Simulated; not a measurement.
# Geometry relaxation of AlNi3 (part 1 of 2)

The run: geometry relaxation of AlNi3 (P4/mmm, 4 atoms in the cell). Method and program: DFT PBE, scalar-relativistic, plane waves, PAW, spin-polarised.

The structure derives from a Materials Project entry. It belongs to a series of runs on one base structure; here: biaxial strain in the a-b plane, c and atoms relaxed: -1.0 %.

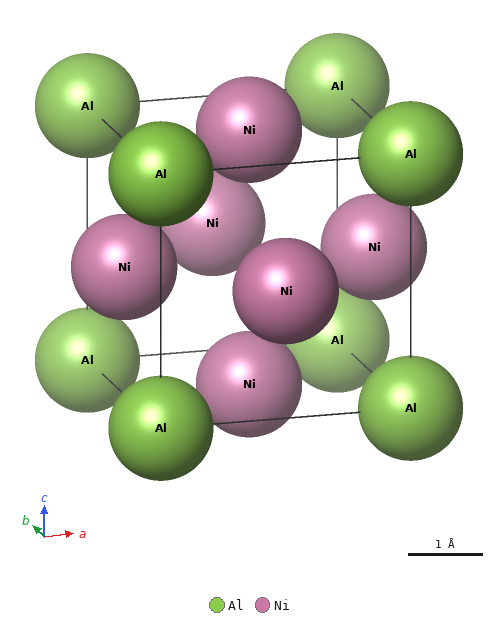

*The structure as given in the input (spheres-only view of the cell of the calculation, seen slightly off an axis).*

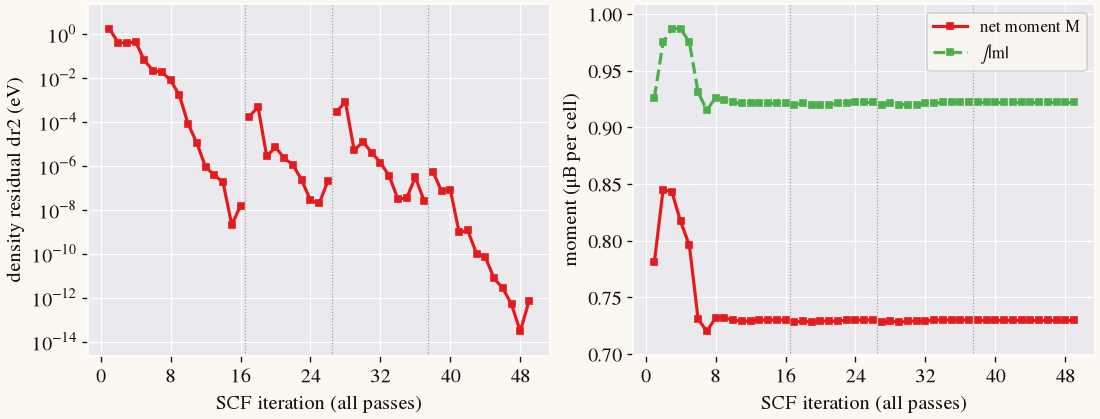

*Convergence of the self-consistent field: density residual dr2 and magnetic moment against the SCF iteration. The dotted lines part the SCF passes of the relaxation: geometry steps, rejected trials and re-solves on a re-selected basis.*

The passes take 16, 10, 11 and 12 iterations. The net moment goes from 0.8 to 0.7 μB per cell.

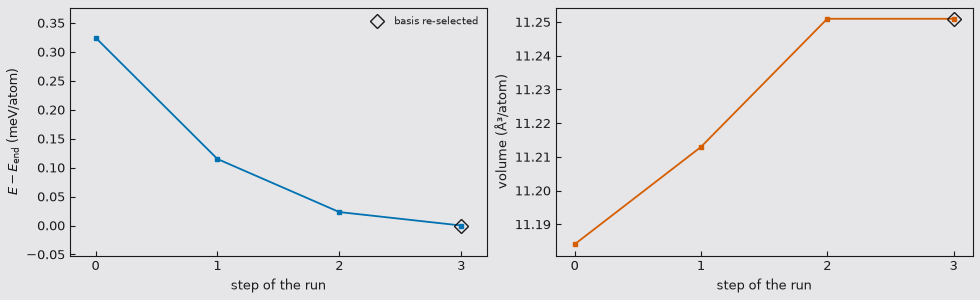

*Progress of the relaxation, step by step (the first geometry is step 0 here and step 1 in the log).*

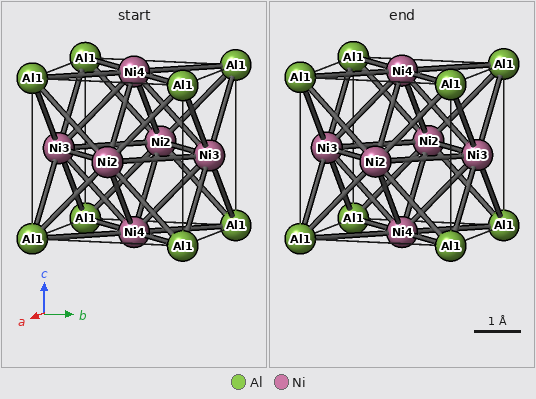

*Before (left) and after (right) the relaxation, at one scale (ball-and-stick view of the cell of the calculation, seen slightly off an axis).*

The atoms keep their places relative to the cell (all moves are under 0.005 Å). The volume changes by +0.6 %, with a = b stay at 3.531 Å, c 3.588 → 3.610 Å (+0.6 %). Among the contacts that change: Ni2–Ni4 2.517 → 2.525 Å, Al1–Ni2 2.517 → 2.525 Å. The space group, which depends on the tolerance, stays P4/mmm (No. 123). After 2 geometry steps the energy has fallen by 0.3 meV per atom. All forces vanish by symmetry, so only the cell relaxes. Pressure: 2.67 GPa at the start and 1.54 GPa at the end. A last SCF at the same geometry on a re-selected plane-wave basis shifts the energy by next to nothing (0.0 meV per atom). (Atoms are counted from 1 in the order of the input.)

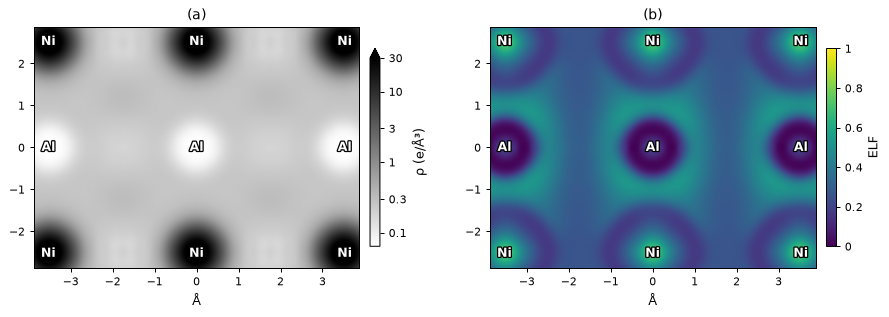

*(a) valence electron density; (b) electron localisation function on the (101) plane of the conventional cell.*

Atoms in the plane: Al and Ni. Away from the nuclei the density in this plane falls to 0.17 e/Å³ at its lowest. The strong features right at Ni lie inside the PAW spheres (semicore, d or f shells) and say nothing about bonding. The fields are those of the smooth PAW valence density.

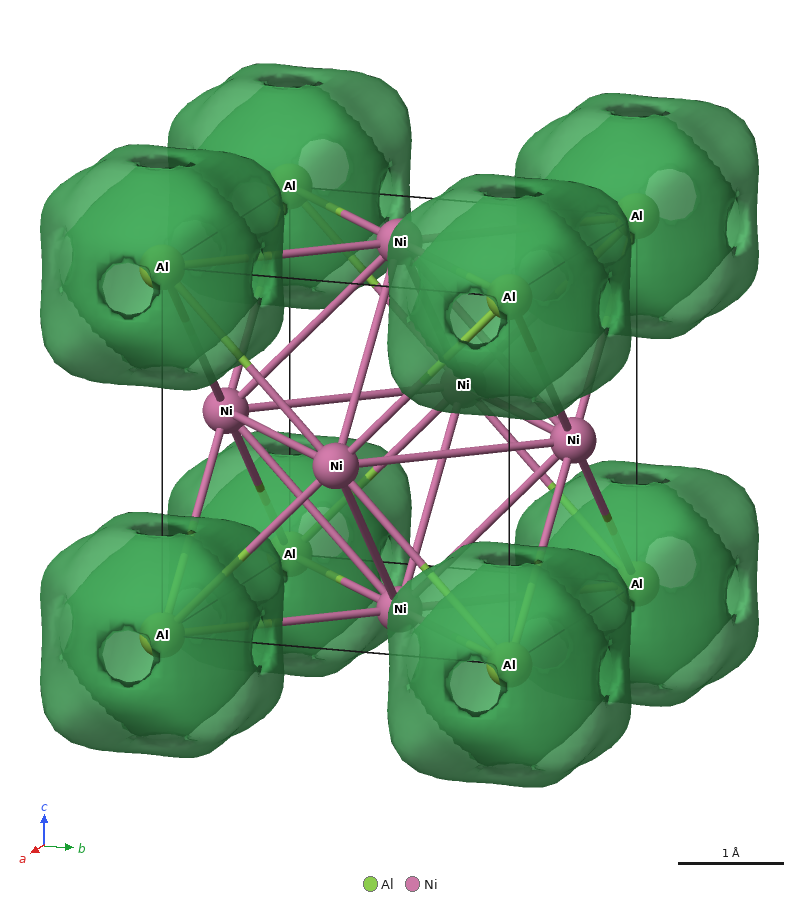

*Isosurface of the electron localisation function at 0.45 (green), seen slightly off an axis. Only the valence region is drawn (cores and ρ < 0.01 e/Å³ removed). Sticks mark near contacts. The outline is the cell set on symmetry axes.*

Values along some short contacts: Al–Ni (2.50 Å): the ELF is about 0.35 at the midpoint (metallic bonding. Ni–Ni (2.50 Å): the ELF is about 0.25 at the midpoint; no shared electron pair.

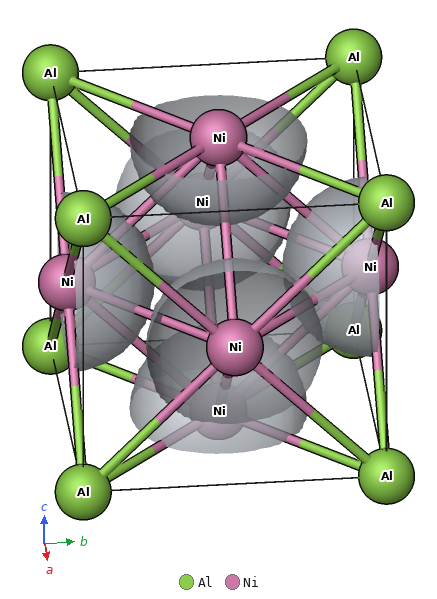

*Isosurface of the valence charge density (pseudo) at 0.4 e/Å³ (grey), seen at an oblique angle. Sticks mark near contacts. The outline is the cell set on symmetry axes.*

At this value the density breaks into separate islands; it holds about 85 % of the electrons treated as valence (semicore included). It is pinched off along the Al–Ni (2.50 Å) and Ni–Ni (2.50 Å) contacts. On the grid the lowest density along these lines, outside the cores, is 0.25 e/Å³ (Al–Ni, 2.50 Å) and 0.33 e/Å³ (Ni–Ni, 2.50 Å).

The input and output of the run follow.

## Input
```yaml
crystal:
  lattice:
    - [3.531012094, 0.0, 0.0]
    - [0.0, 3.531012094, 0.0]
    - [0.0, 0.0, 3.5880789561]
  atoms:
    - { symbol: Al, position: [0.0, 0.0, 0.0] }
    - { symbol: Ni, position: [0.0, 0.5, 0.5], spin: 0.3 }
    - { symbol: Ni, position: [0.5, 0.0, 0.5], spin: 0.3 }
    - { symbol: Ni, position: [0.5, 0.5, 0.0], spin: 0.3 }
basis:
  ecutwfc: 420
kpoints:
  mp_grid: { grid: [14, 14, 14] }
hamiltonian:
  xc: pbe
scf:
  occupations: { method: gaussian, width: 0.1 }
output:
  forces: true
  stress: true
  eigenvalues: true
  populations: true
  write_density: true
  write_potential: true
  elf: true
  volumetric_format: npy
magnetization:
  spin_polarized: true
relax:
  adjacent_minimum: "off"
  f_tol: 0.008
  max_steps: 40
  cell: { stress_tol: 0.015, fix: [a, b, gamma] }
```

Launched with:
```bash
dft run input.yaml --threads 1 --pin off --max-ram 2560MiB --backend cpu --events-out ev --progress --plain --runs-dir out
```

## The program's output
```
Engine: dft, x86_64-unknown-linux-gnu
Pseudopotentials: kind: paw
Pseudopotential: Al, paw, valence charge 3, recommended cutoff 420 eV (normal), Al.paw
Pseudopotential: Ni, paw, valence charge 18, recommended cutoff 420 eV (normal), Ni.paw
Functional definition: PBE
  parameter kappa = 0.804
  parameter beta = 0.06672455060314922
  exchange = pbe_x(kappa = kappa, mu = beta*pi^2/3)
  correlation = pbe_c(beta = beta)
Crystal: 4 atoms, lattice volume = 44.736 Å³
Basis set: ecut = 420 eV, 879 PW (Γ), exchange–correlation on 48×48×48 points (8 copies of the dense FFT grid, shifted against one another)
Bands: 35, of which v1, the nominal top of the filled ones, is band 29 counted from 1 (28 counted from 0)
Symmetry: 16 space group operations
Space group: P4/mmm (ITA 123), of the structure as read, at distance tolerance 3.5e-5 Å
Magnetic group: BNS 123.339 (UNI 999), of the structure as read, at distance tolerance 3.5e-5 Å
k-points: 288 of 2744
Non-local potential: Al, projectors of the file, l = 0: 2, l = 1: 2, l = 2: 1
Non-local potential: Ni, projectors of the file, l = 0: 3, l = 1: 2, l = 2: 3, l = 3: 1
PAW form: soft (Blöchl's): semilocal exchange-correlation on the pseudo side does not see the compensation charge
PAW one-centre angular grid: Al, 110 points (default); XC on 64 Gauss nodes
PAW one-centre angular grid: Ni, 590 points (default); XC on 64 Gauss nodes
Initial density: superposition of atomic densities (chi_scale 0.1, normalization cell)
Starting moments: Σ|m| = 0.9 μB on 3 of 4 sites
Initial wavefunctions: pseudopotential atomic-orbital guess
Functional: x = pbe(κ = 0.804, μ = 0.2195149727645171), c = pbe(β = 0.06672455060314922)
iter 1 solved again at ethr=3.04e-3 eV; its pass at ethr=3.10e-3 eV (dr2=1.73e0 eV) is discarded
SCF iter   1: F=—  HF=-18055.439856 eV  |F-HF|=—  |Δ(HF+E_count)|=         —  Δρ=4.86e-2 (↑3.67e-2 ↓4.86e-2)  dr2=1.74e0  dr2_m=2.20e-2  M=0.781 μB ∫|m|=0.926 μB  β_m=0.30  ethr=3.04e-3  ⟨swp⟩=1.0  Hψ=91051  notcnv=0
Mixer restart at iter 1: flushing history
preconditioner: auto → Kerker (q_TF=auto, 2.841 Å⁻¹)  [metal: Δε(μ)=0.002 eV  Ē_g=7.024 eV  σ=0.100 eV  W_gap=0.01  n_scr=18 (ndim 8)  ℏωp=31.9 eV  f_vac=0.000  D(μ)=3.52/eV (n_scr^D=32)]
spin=Collinear: Kerker preconditioning applied to the charge; magnetization (m = ρ↑ − ρ↓) channel mixes plain (no charge-response kernel on spin).
SCF iter   2: F=—  HF=-18055.150673 eV  |F-HF|=—  |Δ(HF+E_count)|=   2.89e-1  Δρ=2.18e-2 (↑2.18e-2 ↓1.96e-2)  dr2=3.94e-1  dr2_m=2.25e-2  M=0.845 μB ∫|m|=0.975 μB  β_m=0.29  ethr=3.04e-3  ⟨swp⟩=2.0  Hψ=31415  notcnv=0
SCF iter   3: F=—  HF=-18056.161134 eV  |F-HF|=—  |Δ(HF+E_count)|=    1.01e0  Δρ=1.92e-2 (↑1.92e-2 ↓1.61e-2)  dr2=3.81e-1  dr2_m=1.58e-2  M=0.843 μB ∫|m|=0.987 μB  β_m=0.39  ethr=6.91e-4  ⟨swp⟩=2.0  Hψ=27467  notcnv=0  defer=787
SCF iter   4: F=—  HF=-18057.617356 eV  |F-HF|=—  |Δ(HF+E_count)|=    1.46e0  Δρ=1.76e-2 (↑1.76e-2 ↓1.50e-2)  dr2=4.36e-1  dr2_m=3.90e-3  M=0.817 μB ∫|m|=0.987 μB  β_m=0.40  ethr=6.69e-4  ⟨swp⟩=2.4  Hψ=30254  notcnv=0  defer=787
SCF iter   5: F=—  HF=-18058.169907 eV  |F-HF|=—  |Δ(HF+E_count)|=   5.53e-1  Δρ=6.49e-3 (↑4.54e-3 ↓6.49e-3)  dr2=6.17e-2  dr2_m=1.83e-3  M=0.796 μB ∫|m|=0.975 μB  β_m=0.78  ethr=6.69e-4  ⟨swp⟩=2.5  Hψ=34092  notcnv=0  defer=781
SCF iter   6: F=—  HF=-18058.386389 eV  |F-HF|=—  |Δ(HF+E_count)|=         —  Δρ=7.15e-3 (↑7.15e-3 ↓2.69e-3)  dr2=2.13e-2  dr2_m=2.89e-3  M=0.731 μB ∫|m|=0.931 μB  β_m=0.78  ethr=1.08e-4  ⟨swp⟩=2.8  Hψ=35163  notcnv=0  defer=784
Mixer restart at iter 6: flushing history
SCF iter   7: F=—  HF=-18058.399432 eV  |F-HF|=—  |Δ(HF+E_count)|=   1.30e-2  Δρ=5.52e-3 (↑3.39e-3 ↓5.52e-3)  dr2=1.86e-2  dr2_m=6.32e-4  M=0.720 μB ∫|m|=0.915 μB  β_m=0.64  ethr=3.74e-5  ⟨swp⟩=2.0  Hψ=41814  notcnv=0  defer=793
SCF iter   8: F=—  HF=-18058.392030 eV  |F-HF|=—  |Δ(HF+E_count)|=   7.40e-3  Δρ=3.05e-3 (↑3.05e-3 ↓2.34e-3)  dr2=7.72e-3  dr2_m=9.07e-5  M=0.732 μB ∫|m|=0.926 μB  β_m=0.60  ethr=3.26e-5  ⟨swp⟩=2.0  Hψ=36088  notcnv=0  defer=779
SCF iter   9: F=—  HF=-18058.391948 eV  |F-HF|=—  |Δ(HF+E_count)|=   8.14e-5  Δρ=1.30e-3 (↑1.30e-3 ↓1.14e-3)  dr2=1.64e-3  dr2_m=3.62e-6  M=0.732 μB ∫|m|=0.924 μB  β_m=0.49  ethr=1.35e-5  ⟨swp⟩=2.3  Hψ=26599  notcnv=0  defer=779
SCF iter  10: F=—  HF=-18058.391789 eV  |F-HF|=—  |Δ(HF+E_count)|=   1.60e-4  Δρ=2.61e-4 (↑2.37e-4 ↓2.61e-4)  dr2=8.19e-5  dr2_m=6.35e-7  M=0.730 μB ∫|m|=0.922 μB  β_m=0.56  ethr=2.88e-6  ⟨swp⟩=2.0  Hψ=27671  notcnv=0  defer=789
SCF iter  11: F=—  HF=-18058.391810 eV  |F-HF|=—  |Δ(HF+E_count)|=   2.09e-5  Δρ=1.45e-4 (↑8.51e-5 ↓1.45e-4)  dr2=1.10e-5  dr2_m=6.62e-7  M=0.729 μB ∫|m|=0.921 μB  β_m=0.78  ethr=1.44e-7  ⟨swp⟩=2.0  Hψ=28238  notcnv=0  defer=789
SCF iter  12: F=—  HF=-18058.391808 eV  |F-HF|=—  |Δ(HF+E_count)|=   1.70e-6  Δρ=2.45e-5 (↑2.26e-5 ↓2.45e-5)  dr2=8.78e-7  dr2_m=1.15e-8  M=0.729 μB ∫|m|=0.921 μB  β_m=0.85  ethr=1.93e-8  ⟨swp⟩=2.5  Hψ=29836  notcnv=0  defer=787
SCF iter  13: F=—  HF=-18058.391808 eV  |F-HF|=—  |Δ(HF+E_count)|=   1.84e-7  Δρ=2.05e-5 (↑1.24e-5 ↓2.05e-5)  dr2=3.77e-7  dr2_m=8.17e-9  M=0.730 μB ∫|m|=0.921 μB  β_m=0.93  ethr=1.54e-9  ⟨swp⟩=2.1  Hψ=29046  notcnv=0  defer=787
SCF iter  14: F=—  HF=-18058.391808 eV  |F-HF|=—  |Δ(HF+E_count)|=   3.06e-8  Δρ=1.29e-5 (↑1.01e-5 ↓1.29e-5)  dr2=1.77e-7  dr2_m=9.60e-10  M=0.730 μB ∫|m|=0.921 μB  β_m=0.81  ethr=6.62e-10  ⟨swp⟩=1.1  Hψ=20194  notcnv=0  defer=787
SCF iter  15: F=—  HF=-18058.391808 eV  |F-HF|=—  |Δ(HF+E_count)|=   2.85e-8  Δρ=1.81e-6 (↑1.03e-6 ↓1.81e-6)  dr2=2.02e-9  dr2_m=1.25e-10  M=0.730 μB ∫|m|=0.921 μB  β_m=0.91  ethr=3.10e-10  ⟨swp⟩=2.2  Hψ=26656  notcnv=0  defer=787
SCF iter  16: F=-18058.391808 eV  HF=-18058.391808 eV  |F-HF|=1.39e-8  |Δ(HF+E_count)|=   1.57e-9  Δρ=4.06e-6 (↑2.45e-6 ↓4.06e-6)  dr2=1.53e-8  dr2_m=2.86e-10  M=0.730 μB ∫|m|=0.921 μB  ethr=3.54e-12  ⟨swp⟩=9.8  Hψ=113256  notcnv=0
SCF 1 converged in 16 iterations: F = -18058.391808 eV  dr2 = 1.53e-8
  greatest PAW one-centre occupation: 1.001 electrons in one spin orbital (limit 2), on the Ni atom at site 3 (counted from 0), in its partial waves of l = 1
relax step   1: F+E_penalty+E_count = -18058.39180779 eV  Δ(F+E_penalty+E_count) = +0.000e0 eV  max|allowed force component| = 3.589e-29 eV/Å  Δτ_max = 0.0000 Å  P = +2.674 GPa  Ω = 44.736 Å³  fix = [a, b, gamma]  reactions: a +3.231, b +3.231 GPa  (16 SCF iters, dr2 threshold 1.00e-7 eV, accepted)
Crystal: 4 atoms, lattice volume = 44.852 Å³
Basis set: ecut = 420 eV, 881 PW (Γ), exchange–correlation on 48×48×48 points (8 copies of the dense FFT grid, shifted against one another)
Initial density: handed on by an earlier stage of this run
Starting moments: Σ|m| = 0.9 μB on 3 of 4 sites; this step starts from the density that it was given
Initial wavefunctions: those handed on with the density
iter 1 solved again at ethr=3.37e-7 eV; its pass at ethr=3.10e-3 eV (dr2=1.92e-4 eV) is discarded
SCF iter   1: F=—  HF=-18058.392678 eV  |F-HF|=—  |Δ(HF+E_count)|=         —  Δρ=4.76e-4 (↑3.20e-4 ↓4.76e-4)  dr2=1.68e-4  dr2_m=4.69e-6  M=0.728 μB ∫|m|=0.920 μB  β_m=0.65  ethr=3.37e-7  ⟨swp⟩=2.0  Hψ=85333  notcnv=0
preconditioner: auto → none  [metal: Δε(μ)=0.002 eV  Ē_g=7.440 eV  σ=0.100 eV  W_gap=0.01  n_scr=6 (ndim 8)  ℏωp=31.9 eV  f_vac=0.000  D(μ)=3.26/eV (n_scr^D=32)]
SCF iter   2: F=—  HF=-18058.392740 eV  |F-HF|=—  |Δ(HF+E_count)|=   6.19e-5  Δρ=6.85e-4 (↑6.65e-4 ↓6.85e-4)  dr2=4.80e-4  dr2_m=3.62e-7  M=0.729 μB ∫|m|=0.921 μB  β_m=0.26  ethr=2.95e-7  ⟨swp⟩=2.0  Hψ=36132  notcnv=0  recentre
SCF iter   3: F=—  HF=-18058.392621 eV  |F-HF|=—  |Δ(HF+E_count)|=   1.19e-4  Δρ=1.03e-4 (↑5.58e-5 ↓1.03e-4)  dr2=2.71e-6  dr2_m=1.32e-6  M=0.728 μB ∫|m|=0.920 μB  β_m=0.53  ethr=2.95e-7  ⟨swp⟩=2.1  Hψ=32400  notcnv=0
SCF iter   4: F=—  HF=-18058.392638 eV  |F-HF|=—  |Δ(HF+E_count)|=   1.65e-5  Δρ=8.20e-5 (↑8.20e-5 ↓7.51e-5)  dr2=6.97e-6  dr2_m=2.11e-7  M=0.729 μB ∫|m|=0.920 μB  β_m=0.53  ethr=4.75e-9  ⟨swp⟩=2.1  Hψ=35113  notcnv=0
SCF iter   5: F=—  HF=-18058.392638 eV  |F-HF|=—  |Δ(HF+E_count)|=   5.37e-7  Δρ=5.83e-5 (↑3.03e-5 ↓5.83e-5)  dr2=2.19e-6  dr2_m=1.58e-7  M=0.729 μB ∫|m|=0.920 μB  β_m=0.76  ethr=4.75e-9  ⟨swp⟩=2.0  Hψ=30024  notcnv=0
SCF iter   6: F=—  HF=-18058.392644 eV  |F-HF|=—  |Δ(HF+E_count)|=   6.19e-6  Δρ=4.72e-5 (↑1.88e-5 ↓4.72e-5)  dr2=1.10e-6  dr2_m=1.12e-7  M=0.729 μB ∫|m|=0.921 μB  β_m=0.76  ethr=3.84e-9  ⟨swp⟩=2.0  Hψ=29382  notcnv=0
SCF iter   7: F=—  HF=-18058.392646 eV  |F-HF|=—  |Δ(HF+E_count)|=   1.88e-6  Δρ=2.40e-5 (↑9.12e-6 ↓2.40e-5)  dr2=2.19e-7  dr2_m=5.87e-8  M=0.730 μB ∫|m|=0.921 μB  β_m=0.88  ethr=1.94e-9  ⟨swp⟩=2.0  Hψ=29512  notcnv=0
SCF iter   8: F=—  HF=-18058.392647 eV  |F-HF|=—  |Δ(HF+E_count)|=   6.50e-7  Δρ=4.13e-6 (↑3.76e-6 ↓4.13e-6)  dr2=2.67e-8  dr2_m=9.22e-10  M=0.730 μB ∫|m|=0.922 μB  β_m=0.79  ethr=3.83e-10  ⟨swp⟩=2.1  Hψ=35958  notcnv=0
SCF iter   9: F=—  HF=-18058.392647 eV  |F-HF|=—  |Δ(HF+E_count)|=   2.49e-8  Δρ=5.08e-6 (↑3.11e-6 ↓5.08e-6)  dr2=1.94e-8  dr2_m=5.58e-10  M=0.730 μB ∫|m|=0.922 μB  β_m=0.89  ethr=4.68e-11  ⟨swp⟩=2.0  Hψ=29362  notcnv=0
SCF iter  10: F=-18058.392647 eV  HF=-18058.392647 eV  |F-HF|=1.85e-7  |Δ(HF+E_count)|=   6.27e-8  Δρ=1.56e-5 (↑8.43e-6 ↓1.56e-5)  dr2=2.04e-7  dr2_m=5.64e-9  M=0.730 μB ∫|m|=0.922 μB  ethr=3.40e-11  ⟨swp⟩=5.2  Hψ=109235  notcnv=0
SCF 2 converged in 10 iterations: F = -18058.392647 eV  dr2 = 2.04e-7
```

The PBE cell relaxation behind this (4 atoms in its input) took 4.7 min of wall time on one thread of virtual AMD Turin (Zen 5), with a peak memory of 0.91 GiB. The host was shared, and the program was a development build.
